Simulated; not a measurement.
System: LiPb (interface cell).

Input

```
crystal:
  lattice:
    - [5.0574235767, 0.0, 0.0]
    - [-2.5287117883, 4.3798572951, 0.0]
    - [0.0, 0.0, 13.0730947678]
  atoms:
    - { symbol: Li, position: [0.3333333333, 0.6666666667, 0.0950850179] }
    - { symbol: Li, position: [1.0, 0.0, 0.2558916709] }
    - { symbol: Li, position: [0.6666666667, 0.3333333333, 0.4190713947] }
    - { symbol: Pb, position: [0.0, 0.0, 0.0158564315] }
    - { symbol: Pb, position: [0.6666666667, 0.3333333333, 0.1728997354] }
    - { symbol: Pb, position: [0.3333333333, 0.6666666667, 0.3372858581] }
    - { symbol: Pb, position: [0.3333333333, 0.6666666667, 0.5793808086] }
    - { symbol: Pb, position: [1.0, 0.0, 0.7437669312] }
    - { symbol: Pb, position: [0.6666666667, 0.3333333333, 0.9008102352] }
    - { symbol: Li, position: [0.0, 1.0, 0.4975952719] }
    - { symbol: Li, position: [0.6666666667, 0.3333333333, 0.6607749958] }
    - { symbol: Li, position: [0.3333333333, 0.6666666667, 0.8215816487] }
basis:
  ecutwfc: 420
kpoints:
  mp_grid: { grid: [21, 21, 6] }
hamiltonian:
  xc: pbe
scf:
  occupations: { method: gaussian, width: 0.1 }
output:
  forces: true
  stress: true
  eigenvalues: true
  write_density: true
  write_potential: true
  elf: true
  volumetric_format: npy
```

Command:

```sh
dft run input.yaml --threads 2 --pin off --max-ram 5120MiB --backend cpu --events-out ev --progress --plain --runs-dir out
```

Method: DFT PBE, scalar-relativistic, plane waves, PAW.

Q: Predict the valence pseudo-density and electron localisation function between the atoms.

A: Pb–Pb (3.16 Å): the density is about 0.2 e/Å³ at the midpoint; the ELF is about 0.25 at the midpoint: no localised pair shows between them.
Li–Pb (3.17 Å): the density is about 0.12 e/Å³ at the midpoint, with its minimum of 0.06 e/Å³ about 1.0 Å from Li; the ELF is about 0.35 at the midpoint.

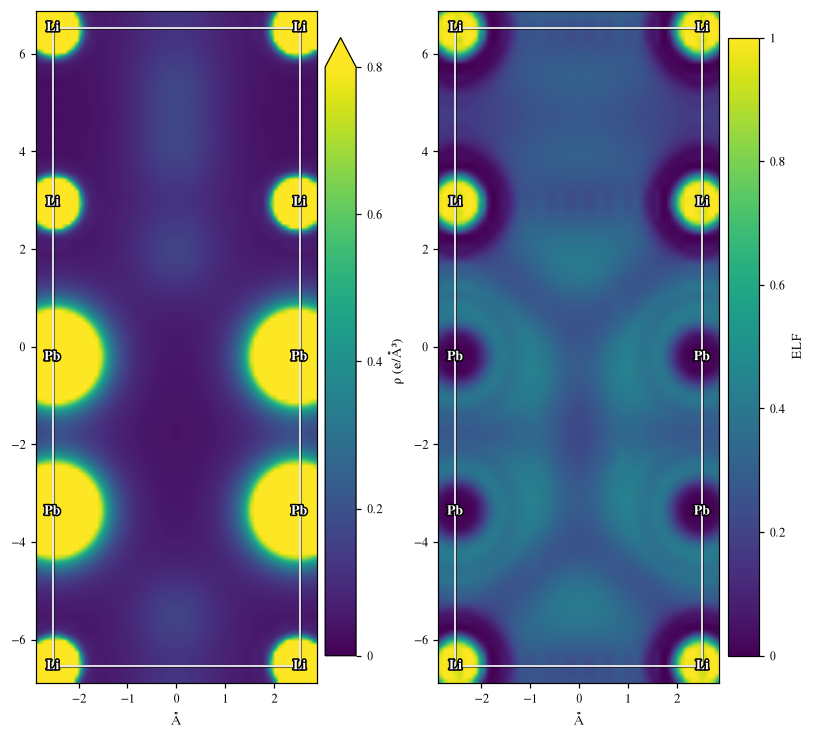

Computed valence pseudo-density and electron localisation function on the (100) plane of the calculation cell, in this order. 

Run time: the PBE single point behind this (12 atoms in its input) took 58 s (wall time) on 2 threads of AMD EPYC 9R45 (Zen 5), with a peak memory of 2.8 GiB. The host was shared, so the time is rough. The program was a development build.
